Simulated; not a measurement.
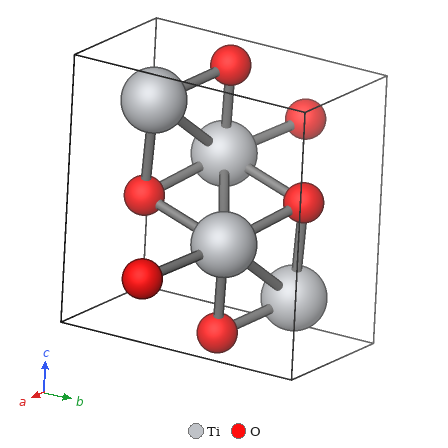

System: Ti₄O₅, space group I4/m (No. 87). The picture shows the cell.

Structure:
```xyz
9
Lattice="-3.2720 3.2720 2.0615 3.2720 -3.2720 2.0615 3.2720 3.2720 -2.0615" Properties=species:S:1:pos:R:3 pbc="T T T"
Ti    1.4093    3.9725    0.0000
Ti    2.5715    1.4093    0.0000
Ti    0.7005    1.8627    2.0615
Ti    1.8627   -0.7005    2.0615
O    -1.2593    2.6705    2.0615
O     0.6015    2.0126    0.0000
O     2.6705    1.2593    2.0615
O     4.5313    0.6015    0.0000
O     0.0000    0.0000    2.0615
```

Calculation: all atoms of one element of a crystal moved along a line, all else fixed, by plane-wave density functional theory with PAW datasets, free energies less that of the undisturbed cell, pressure positive in compression; scalar-relativistic. Level: PBEsol, no spin polarisation.

- wave cutoff: 420 eV
- k mesh: 12×12×12
- occupations: Gaussian
- smearing width: 0.15 eV
- k shift: (0, 0, 0) (mesh steps)
- start: relaxed
- moved element: O
- direction: (1, 0, 0) (Cartesian unit vector)

The points at displacement −0.375, −0.125, 0.25 and 0.5 follow from computed ones by symmetry.

Describe the result: the energy change, force along the direction (sum over moved atoms) and pressure against displacement. The displacement takes the values −0.5000, −0.3750, −0.2500, −0.1250, 0.0000, 0.0625, 0.1250, 0.1875, 0.2500, 0.3125, 0.3750, 0.4375, 0.5000 Å.

The energy rises on both sides of the starting structure, which is therefore the lowest of these points. The energy change is 8.45 eV/cell at displacement −0.5000 Å and 8.45 eV/cell at 0.5000 Å; the lowest computed point is at displacement 0.0000 Å (0.00 eV/cell), in a single well. The force along the direction (sum over moved atoms) falls from 40.4 eV/Å at displacement −0.5000 Å to −40.4 eV/Å at 0.5000 Å, and changes sign near 0.00 Å. The pressure goes from 45.0 GPa at displacement −0.5000 Å to 45.0 GPa at 0.5000 Å, not monotonically, with a low of 0.0 GPa at 0.0000 Å. The harmonic force constant k (E = k x²/2 near the start) is 54.9 eV/Å².

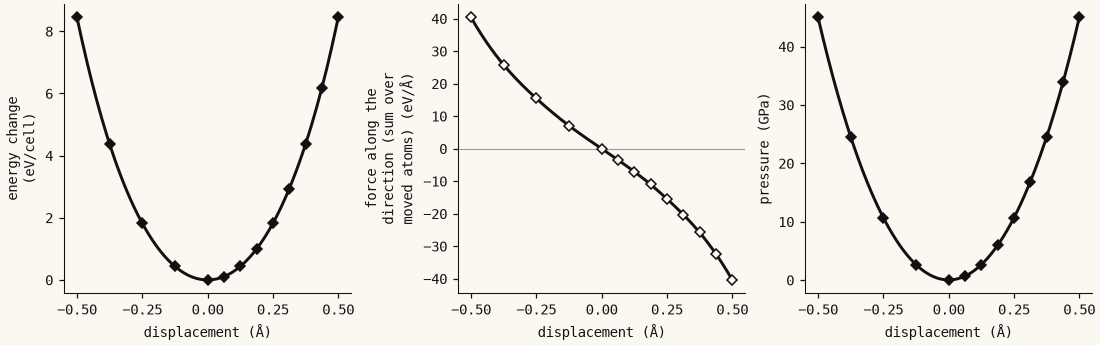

Limits of the calculation: atoms far too close at some points of the scan; no spin polarisation, a magnetic state may lie lower.

Cost: 9 of the runs behind this (PBEsol single point; inputs of 9 atoms) needed 9.7 to 41 s of wall time each (median 28 s), on 2 threads of AMD EPYC 9R45 (Zen 5). Launch command: `dft run input.yaml --threads 2 --pin off --max-ram 5120MiB --backend cpu --events-out ev --progress --plain --runs-dir out`. The hosts were shared, and the program was a development build.
